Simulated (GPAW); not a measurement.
System: W, space group Pbcm (No. 57).

The given structure:
```xyz
4
Lattice="2.8097 0.0000 0.0000 0.0000 4.8639 0.0000 0.0000 0.0000 4.9237" Properties=species:S:1:pos:R:3 pbc="T T T"
W     2.2285    4.5567    3.6928
W     0.5811    2.1247    3.6928
W     0.5811    0.3072    1.2309
W     2.2285    2.7391    1.2309
```

Computed with GPAW 26.7.0: PAW DFT in plane waves, on a grid or in atomic orbitals, no spin polarisation; energies at scaled volumes of the given cell, shape and fractions fixed, counted from the fit's minimum, third-order Birch-Murnaghan fit. Level: LDA.

```json
{"setting": "k mesh", "value": "6×4×4"}
{"setting": "occupations", "value": "Fermi–Dirac"}
{"setting": "smearing width", "value": "0.05 eV"}
{"setting": "potentials", "value": "GPAW PAW data sets (gpaw data 1.2.1)"}
{"setting": "wave cutoff", "value": "600 eV"}
{"setting": "program settings", "value": "basis pw"}
```

Describe the result: the energy and pressure against volume. The volume takes the values 15.81, 16.15, 16.49, 16.82, 17.16, 17.49, 17.83 Å³/atom.

A third-order Birch–Murnaghan fit gives V0 = 15.84 Å³/atom, B0 = 308 GPa and B′ = 4.2. The energy rises from 0 meV/atom at volume 15.81 Å³/atom to 196 meV/atom at 17.83 Å³/atom. The pressure falls from 0.45 GPa at volume 15.81 Å³/atom to −28.54 GPa at 17.83 Å³/atom, and changes sign near 15.84 Å³/atom.

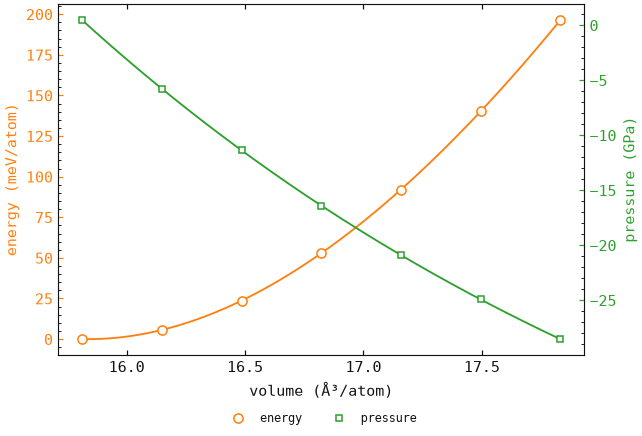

Caveats: coarse k mesh; the fit and the printed pressures may not fully agree, or the minimum may lie near the end of the range; the atomic fractions, and in a volume scan the shape, are frozen while scaling, which makes layered, chain and framework solids too stiff.

The LDA equation of state behind this (4 atoms in its input) took 8.6 min (wall time) on one thread of Intel Xeon Platinum 8488C (Sapphire Rapids). The host was shared with other jobs.
